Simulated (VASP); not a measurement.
# A series of single points on VSe₂

System: VSe₂ (P-3m1, 3 atoms in the cell).
Method: Kohn-Sham DFT of a periodic cell, PBE, VASP PAW PBE potentials, recommended, spin-polarised (VASP 6.6.1).

The 7 runs differ only in the geometry, by an even scaling of the cell at fixed fractional positions. The structure derives from an entry of the Crystallography Open Database.

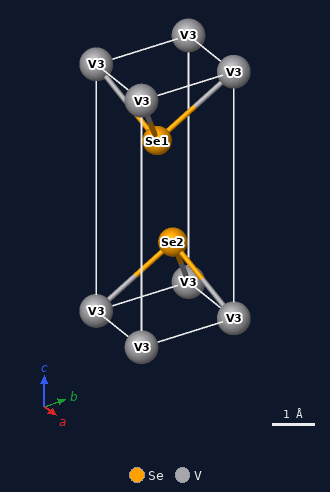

Figure 1. The structure of run 4 (ball-and-stick view of the cell of the calculation, seen slightly off an axis; atoms are numbered from 1 in the order of the input).

**INCAR of run 4**
```
  ALGO = Normal
  EDIFF = 1E-7
  ENCUT = 520
  GGA = PE
  ISIF = 2
  ISMEAR = -1
  ISPIN = 2
  LASPH = T
  LCHARG = F
  LMAXMIX = 4
  LORBIT = 11
  LREAL = F
  LWAVE = F
  MAGMOM = 0 0 2
  NBANDS = 24
  NELM = 150
  PREC = Accurate
  SIGMA = 0.05
```

**KPOINTS of run 4**
```
k-points
0
Gamma
  9 9 5
```

**POSCAR of run 4**
```
VSe2
1.0
    3.3550000000      0.0000000000      0.0000000000
   -1.6775000000      2.9055152297      0.0000000000
    0.0000000000      0.0000000000      6.1340000000
Se V
2 1
Direct
    0.6666666667      0.3333333333      0.7500000000
    0.3333333333      0.6666666667      0.2500000000
    0.0000000000      0.0000000000      0.0000000000
```

Command:
```bash
cat potpaw_PBE.64/Se/POTCAR potpaw_PBE.64/V_sv/POTCAR > POTCAR
mpirun -np 1 vasp_std > vasp.out
```

Run 2 has the same physical settings and fractional positions; its lattice vectors (Å) are:
```
   3.309657    0.000000    0.000000
  -1.654828    2.866247    0.000000
   0.000000    0.000000    6.051098
```

**Results, with one run withheld**

| run | volume per atom (Å³) | free energy per atom, from the lowest run given (meV) | pressure (GPa) |
| --- | --- | --- | --- |
| 1 | 18.736 | 53.47 | 9.75 |
| 2 | 19.134 | ? | ? |
| 3 | 19.533 | 16.53 | 5.11 |
| 4 | 19.931 | 6.34 | 3.07 |
| 5 | 20.330 | 0.98 | 1.22 |
| 6 | 20.729 | 0.00 | −0.45 |
| 7 | 21.127 | 2.95 | −1.94 |

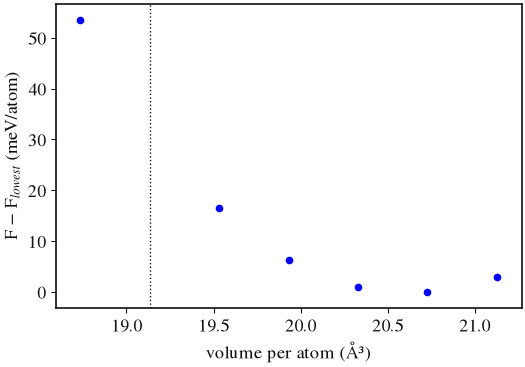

Figure 2. Free energy per atom of the runs given; the dotted line marks run 2.

What should run 2 give?

A cubic polynomial in V^(−2/3) (the Birch–Murnaghan form), fitted to the 6 runs given, misses them by at most 0.01 meV per atom. With x = V^(−2/3) − 0.13555 Å⁻², it reads F = 4.4575 + 3572.6 x + 6.9384e+05 x² + 3.7635e+05 x³ (meV per atom). At run 2 it gives 32.07 meV per atom, and the run itself gives 32.09. The slope of the fit gives a pressure −dF/dV of 7.39 GPa there, and the run prints 7.38 GPa. The fit has its minimum at 20.624 Å³ per atom, where V d²F/dV² gives 84.4 GPa. Cell shape and fractional positions are held, so this is the stiffness under even scaling; the relaxed bulk modulus wasn't computed and can be far lower in a crystal of layers, chains or molecules like this one.

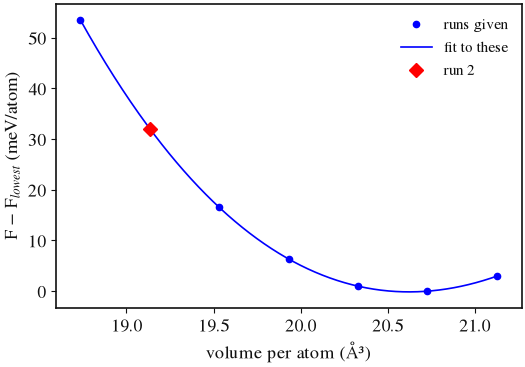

Figure 3. The fit and the withheld run.

**OSZICAR and lines of OUTCAR (run 2)**
```
N       E                     dE             d eps       ncg     rms          rms(c)
DAV:   1     0.202789453953E+03    0.20279E+03   -0.11680E+04  4808   0.988E+02
DAV:   2    -0.105963727057E+02   -0.21339E+03   -0.20491E+03  5560   0.290E+02
DAV:   3    -0.200747426964E+02   -0.94784E+01   -0.94030E+01  5960   0.619E+01
DAV:   4    -0.201466828306E+02   -0.71940E-01   -0.71930E-01  5288   0.589E+00
DAV:   5    -0.201471322963E+02   -0.44947E-03   -0.44946E-03  6136   0.511E-01    0.225E+01
DAV:   6    -0.223141295075E+02   -0.21670E+01   -0.50119E+01  4928   0.396E+01    0.218E+01
DAV:   7    -0.187592062139E+02    0.35549E+01   -0.65340E+01  5480   0.426E+01    0.104E+01
DAV:   8    -0.180401082332E+02    0.71910E+00   -0.23853E+00  5224   0.897E+00    0.413E+00
DAV:   9    -0.179838125853E+02    0.56296E-01   -0.25901E-01  5696   0.283E+00    0.120E+00
DAV:  10    -0.179812548187E+02    0.25578E-02   -0.35828E-02  5600   0.107E+00    0.567E-01
DAV:  11    -0.179807274736E+02    0.52735E-03   -0.10846E-02  5176   0.542E-01    0.135E-01
DAV:  12    -0.179809774857E+02   -0.25001E-03   -0.75174E-04  5720   0.161E-01    0.110E-01
DAV:  13    -0.179811265228E+02   -0.14904E-03   -0.23762E-04  5656   0.682E-02    0.810E-02
DAV:  14    -0.179813108671E+02   -0.18434E-03   -0.62068E-04  5456   0.950E-02    0.446E-02
DAV:  15    -0.179813627446E+02   -0.51877E-04   -0.17257E-04  5632   0.488E-02    0.307E-02
DAV:  16    -0.179813861791E+02   -0.23434E-04   -0.16254E-04  5448   0.449E-02    0.104E-02
DAV:  17    -0.179813884280E+02   -0.22490E-05   -0.13709E-05  5680   0.152E-02    0.456E-03
DAV:  18    -0.179813887047E+02   -0.27664E-06   -0.33166E-07  5192   0.347E-03    0.211E-03
DAV:  19    -0.179813888034E+02   -0.98722E-07   -0.12364E-07  3544   0.169E-03
   1 F= -.17981389E+02 E0= -.17974398E+02  d E =-.139811E-01  mag=     0.5760
[... from OUTCAR:]
  free energy    TOTEN  =       -17.98138880 eV
  energy without entropy =      -17.96740773  energy(sigma->0) =      -17.97439827
 E-fermi :   5.9227     XC(G=0): -10.5684     alpha+bet :-11.8665
  free  energy   TOTEN  =       -17.9813888034 eV
  energy  without entropy=      -17.9674077339  energy(sigma->0) =      -17.97439827
```

Wall-clock times with 3 atoms in the input: PBE single point, 98 s; PBE equation of state (6 runs), 91 s to 2.3 min each. They ran on one MPI rank of AMD EPYC 9R45 (Zen 5). Each time covers all that its run computed. The hosts were shared with other jobs, which can slow a run.
